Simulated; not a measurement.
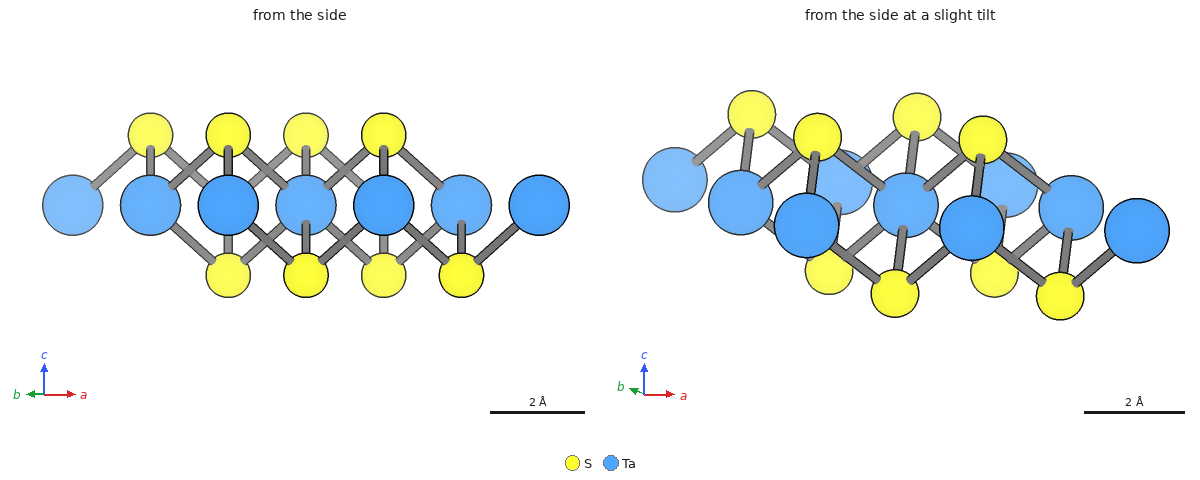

A ball-and-stick picture of a periodic sheet, seen from the side and from the side at a slight tilt. The surface normal points up in side views; the vacuum is left out. 2×2 cells are drawn in the plane, with atoms at the edges repeated.

The cell holds 1 Ta, 2 S.

Give the termination of both faces.

Answer. The top face ends in S, the bottom face in S. The two faces are alike.

How thick is it?

Answer. About 3.0 Å from the lowest to the highest atom.

What is the stacking of atomic planes, top to bottom?

Answer. Three planes: S / Ta / S.

Give the coordination of the atoms.

Answer. S bonds to three Ta in a trigonal pyramidal arrangement at about 2.5 Å. About every Ta there are six S in an octahedral arrangement at about 2.5 Å. Some metal-metal contacts may not be counted. The contacts within bonding distance build TaS2 layers parallel to the surface.

The structure comes from a structure based on an entry of the Crystallography Open Database, from which a slab or single sheet was cut. The cell was then strained or its atoms displaced on purpose. The atoms were relaxed in a fixed cell with DFT PBE+D3(BJ), scalar-relativistic, plane waves, PAW.

The PBE+D3(BJ) relaxation behind this (3 atoms in its input) needed 1.7 min of wall time on one thread (processor not recorded). The program was a development build.
